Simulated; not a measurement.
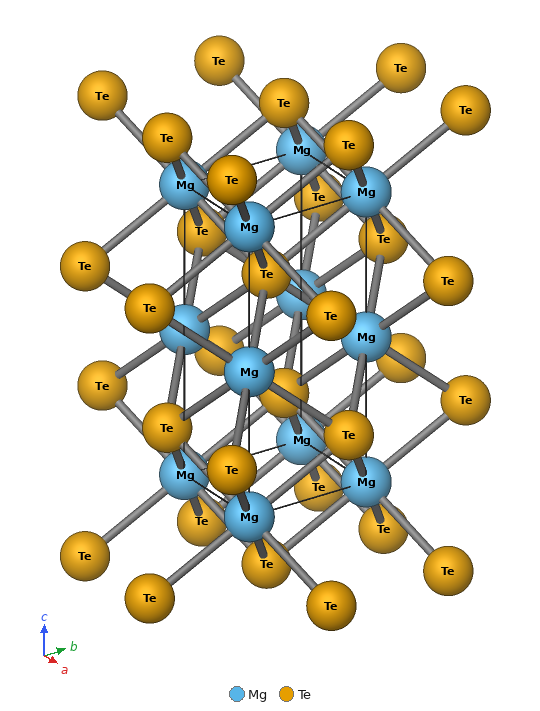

The image is a ball-and-stick drawing of a crystal, viewed slightly off an axis. One conventional unit cell is framed, with atoms on its boundary repeated. Outside the box, the atoms bonded to those within are drawn.

MgTe, nickel arsenide (NiAs) type, space group P6_3/mmc (No. 194), a = 4.234 Å, b = 4.234 Å, c = 6.878 Å, α = 90.00°, β = 90.00°, γ = 120.00°. The initial geometry was a structure listed in the Materials Project. Earlier steps of the study may have refined or changed the cell and positions. The program was used for an electronic-structure calculation on it.

This one geometry was computed with an electronic-structure code (DFT, plane waves, PAW) at three levels of theory: HSE06, r2SCAN and PBE.

> How does the band gap change with the level of theory?

PBE: a gap of 0.83 eV, indirect; r2SCAN: a gap of 1.38 eV, indirect; HSE06: a gap of 1.48 eV, indirect.

> Collect the results in a table.

| level | cutoff (eV) | k-mesh of the run's cell | gap (eV) | pressure (GPa) |
| --- | --- | --- | --- | --- |
| HSE06 | 420 | 6×6×4 | 1.48 | -1.1 |
| r2SCAN | 500 | 6×6×4 | 1.38 | -0.7 |
| PBE | 420 | 6×6×4 | 0.83 | 0.0 |

Gaps are taken on the k-mesh, the band path or extra points of each run.

Wall time of the runs with 4 atoms in the input: PBE single point, 31 s; r2SCAN single point, 44 s; HSE06 single point, 13 min. They ran on one thread of Intel Xeon 6975P-C (Granite Rapids). This isn't a like-for-like benchmark. The hosts were shared, so the times are rough. The program was a development build.
